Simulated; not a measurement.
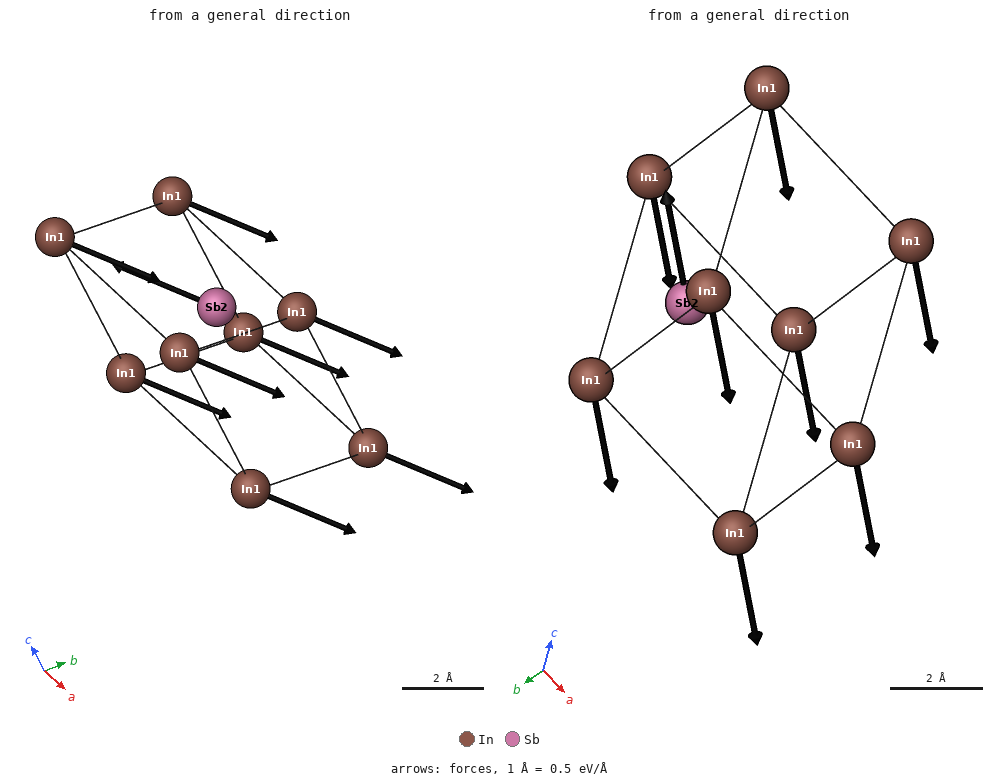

Spheres-only representation of a periodic structure, projected from two general directions. The cell (the run's own, in a reduced setting) is outlined; an atom on or near a face, edge or corner is repeated at each equivalent position. The arrows are the computed forces on the atoms.

System: InSb. Setup: unnamed code, DFT PBEsol, scalar-relativistic, plane waves, PAW; 420 eV cutoff, k-points about 0.17 Å⁻¹ apart, Gaussian smearing of 0.1 eV, no spin polarisation.

Are the atoms in equilibrium?

Answer. No. The atoms still feel forces of up to about 1.2 eV/Å, far above a usual threshold of 0.01 to 0.03 eV/Å.

Find the atom with the largest force.

Answer. In1 and Sb2, about 1.2 eV/Å.

Origin of the cell: a structure as deposited in the Crystallography Open Database. The cell was then strained or its atoms displaced on purpose. It was run through an electronic-structure code as a DFT input.

Time and hardware: the PBEsol single point behind this (2 atoms in its input) took 37 s of wall time on one thread (processor not recorded). The command was `dft run input.yaml --threads 1 --pin off --max-ram 1331MiB --backend cpu --events-out ev --progress --plain --runs-dir out`. The program was a development build.
